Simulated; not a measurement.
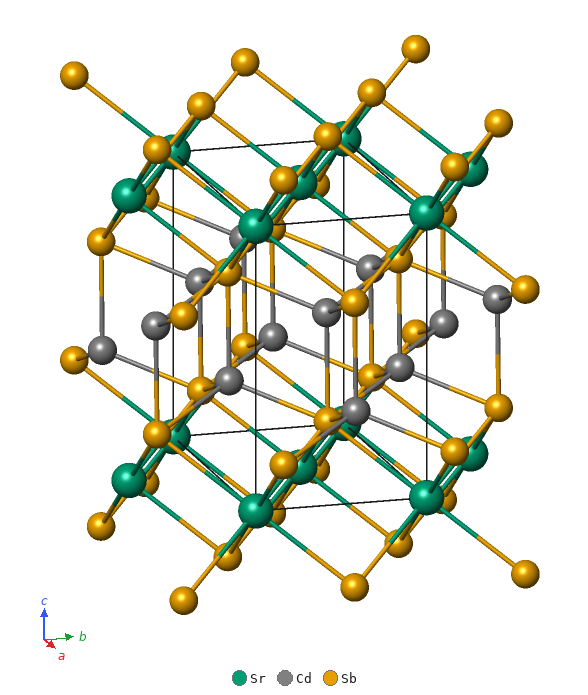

The figure gives a ball-and-stick picture of the atoms, viewed slightly off an axis. Thin lines show the conventional unit cell, with boundary atoms drawn in all their periodic places. Atoms of adjacent cells appear where they bond to atoms in the box.

SrCd2Sb2, space group C2/m (No. 12), a = 7.823 Å, b = 4.752 Å, c = 7.876 Å, α = 90.00°, β = 90.00°, γ = 90.00°. The model was built from a structure based on an entry of the Crystallography Open Database. The cell was then strained or its atoms displaced on purpose. A calculation with the program used it as input.

This one geometry was computed with an electronic-structure code (DFT, plane waves, PAW) at three levels of theory: HSE06, PBE and r2SCAN. It was relaxed with r2SCAN and then strained.

### How does the band gap change with the level of theory?

PBE: a gap of 0.11 eV, indirect; r2SCAN: a gap of 0.37 eV, indirect; HSE06: a gap of 0.57 eV, indirect.

### Collect the results in a table.

| level | cutoff (eV) | k-mesh of the run's cell | gap (eV) | pressure (GPa) |
| --- | --- | --- | --- | --- |
| HSE06 | 420 | 6×6×2 | 0.57 | 2.5 |
| PBE | 420 | 6×6×4 | 0.11 | 3.4 |
| r2SCAN | 500 | 6×6×4 | 0.37 | 2.5 |

Gaps are taken on the k-mesh, the band path or extra points of each run.

Wall-clock times with 5 atoms in the input: PBE single point, 6.2 s; r2SCAN single point, 13 s; HSE06 single point, 3.2 min. They ran on 4 threads of Arm Neoverse V1. Launch command: `dft run input.yaml --threads 4 --pin off --max-ram 4608MiB --backend cpu --events-out ev --progress --plain --runs-dir out`. Each time covers all that its run computed. The hosts were shared, and the program was a development build.
